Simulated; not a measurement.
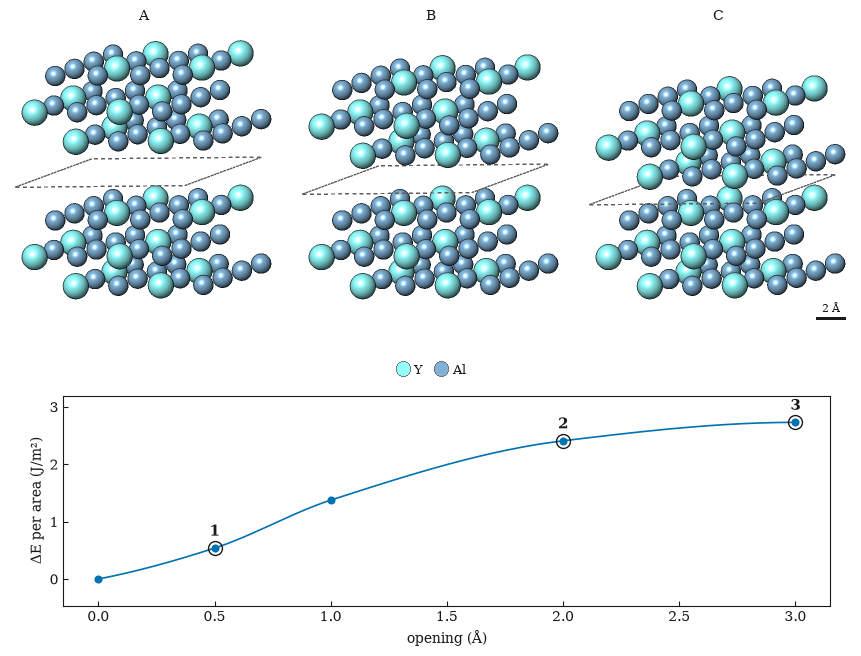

A crystal of YAl$_{3}$ (Pm-3m): the crystal is pulled apart rigidly along the normal of the (1 1 1) plane of the conventional cell, at a cut between a plane of Al/Y below and one of Al/Y above, 2.44 Å apart. One cut stands in each cell, which starts 9.7 Å high; nothing is relaxed, and the dashed outline marks the cut. The frames are shuffled; the numbered points of the plot belong to them. A spheres-only model of the layers on both sides of the cut, seen from the side, nearly along the cut plane.

Level of theory: DFT PBEsol, scalar-relativistic, plane waves, PAW. Set-up: plane-wave cutoff 420 eV; k-point mesh 9 × 9 × 5; occupations gaussian; smearing width 0.15 eV; no spin polarisation. Energies (free energies at the smearing named) are counted from the relaxed crystal.

### Match the frames to the points.

Point 1 is frame C (the opening 0.50 Å, 0.538 J/m²); 2 is frame B (the opening 2.00 Å, 2.408 J/m²); 3 is frame A (the opening 3.00 Å, 2.730 J/m²). At the widest opening, 3.00 Å, the energy has risen by 2.730 J/m², and it is still rising, so the work of separation is somewhat larger. The steepest rise lies between 0.50 Å and 1.00 Å, with a mean traction of about 17 GPa.

Timing: 5 of the runs behind this (PBEsol single point; inputs of 16 atoms) took 66 to 96 s of wall time each (median 70 s), on 2 threads of AMD EPYC 7R43 (Zen 3). Launch command: `dft run input.yaml --threads 2 --pin off --max-ram 5120MiB --backend cpu --events-out ev --progress --plain --runs-dir out`. The hosts were shared with other jobs. The program was a development build.
